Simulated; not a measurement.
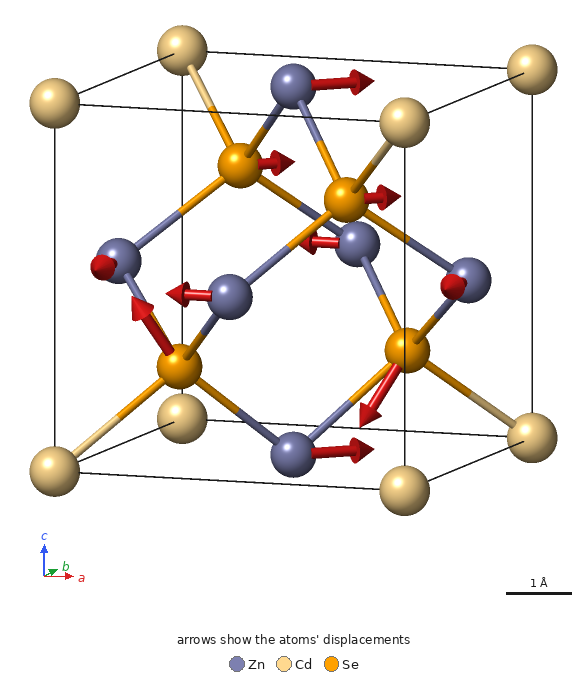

One vibrational mode of solid Zn3CdSe4 at the zone centre. The red arrows give the relative displacements of the atoms. A ball-and-stick model of the cell of the calculation, seen slightly off an axis.

These are results of an electronic-structure code, DFT PBEsol, scalar-relativistic, plane waves, PAW, not measurements.

Input
```yaml
crystal:
  lattice:
    - [5.7452609763, 0.0, 0.0]
    - [0.0, 5.7452609763, 0.0]
    - [0.0, 0.0, 5.7452609763]
  atoms:
    - { symbol: Zn, position: [0.0, 0.5, 0.5] }
    - { symbol: Zn, position: [0.5, 0.5, 0.0] }
    - { symbol: Zn, position: [0.5, 0.0, 0.5] }
    - { symbol: Cd, position: [0.0, 0.0, 0.0] }
    - { symbol: Se, position: [0.7387146168, 0.7387146168, 0.2612853832] }
    - { symbol: Se, position: [0.7387146168, 0.2612853832, 0.7387146168] }
    - { symbol: Se, position: [0.2612853832, 0.7387146168, 0.7387146168] }
    - { symbol: Se, position: [0.2612853832, 0.2612853832, 0.2612853832] }
basis:
  ecutwfc: 420
kpoints:
  mp_grid: { grid: [6, 6, 6] }
hamiltonian:
  xc: pbesol
scf:
  occupations: { method: gaussian, width: 0.05 }
output:
  eigenvalues: true
phonons:
  method: fd
  supercell: [1, 1, 1]
  amplitude: 0.02
  eigenvectors: true
  dielectric: false
```

Command:
```bash
dft run input.yaml --threads 2 --pin off --max-ram 5120MiB --backend cpu --events-out ev --progress --plain --runs-dir out
```

Frequencies are those without the non-analytic (LO–TO) term.

Q: What mode is this, and where does it lie in the spectrum?

A: This is the T₁ mode (triply degenerate; one member of the set is drawn) at 200 cm⁻¹, optical level 7 of 8, counted from below, silent by symmetry (neither infrared- nor Raman-active). The Cd atoms stay at rest; atoms of one kind move against one another, with no net shift of any sublattice; of the bonds it mainly stretches Se–Zn, some lengthening while others shorten; the kinetic energy is shared as Se 63 %, Zn 37 %.

Run time: the PBEsol phonon run behind this needed 3.5 min of wall time on 2 threads of Arm Neoverse V2, with a peak memory of 1.3 GiB. The host was shared, and the program was a development build.
